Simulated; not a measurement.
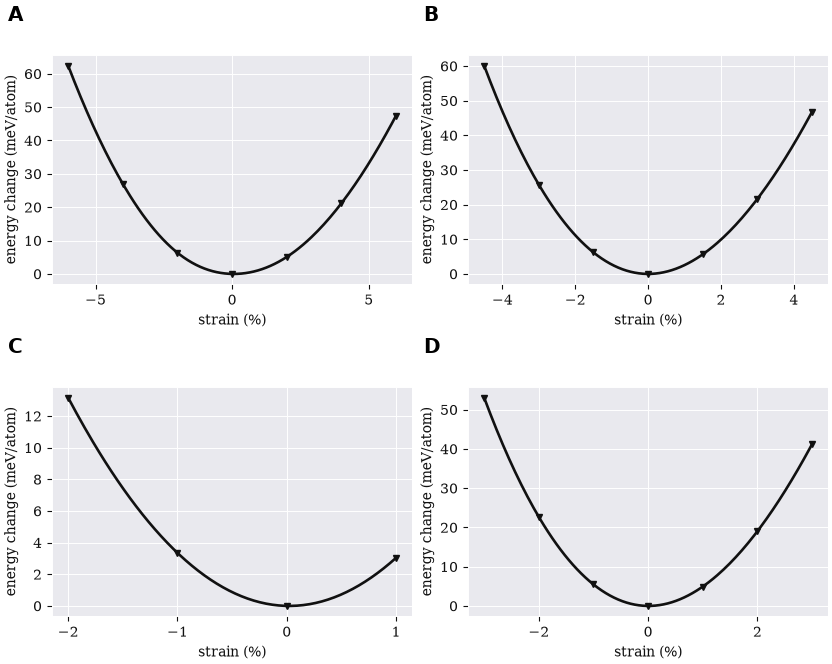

Each panel shows the energy change against strain for one of these solids: Cu, I4/mmm (No. 139), 11.5 Å³/atom, strain kind isotropic; Ge, P6_3/mmc (No. 194), 22.8 Å³/atom, strain kind biaxial ab; Ta, Im-3m (No. 229), 18.0 Å³/atom, strain kind clamped c; Ti₂C, R-3m (No. 166), 13.2 Å³/atom, strain kind biaxial ab.

Computed with an electronic-structure code: energy, stress and cell of a relaxed crystal along a series of strains, atoms and what the cell freedom names relaxed within the symmetry; stress is positive in compression; plane waves with PAW datasets, Γ-centred k mesh; energies extrapolated to zero smearing. Level: r2SCAN, no spin polarisation.

Question: Match the panels to the solids.

Answer: A is Ta (energy change from 0.00 meV/atom to 62.42 meV/atom); B is Ge (energy change from 0.00 meV/atom to 60.11 meV/atom); C is Ti₂C (energy change from 0.00 meV/atom to 13.16 meV/atom); D is Cu (energy change from 0.00 meV/atom to 53.05 meV/atom).

For Ge, limits of the calculation: a crossing between the sampled k points may be missed; narrow smearing for a metal.

For Ta, limits of the calculation: given cell holds a small stress on this mesh.

Wall times: r2SCAN single point (16 runs, 2 to 9 atoms), 23 to 83 s each; r2SCAN cell relaxation (9 runs, 4 to 9 atoms), 3.3 to 8 min each. They ran on one thread of various AMD EPYC and Intel Xeon processors. Each time covers all that its run computed. The hosts were shared with other jobs. The program was a development build.
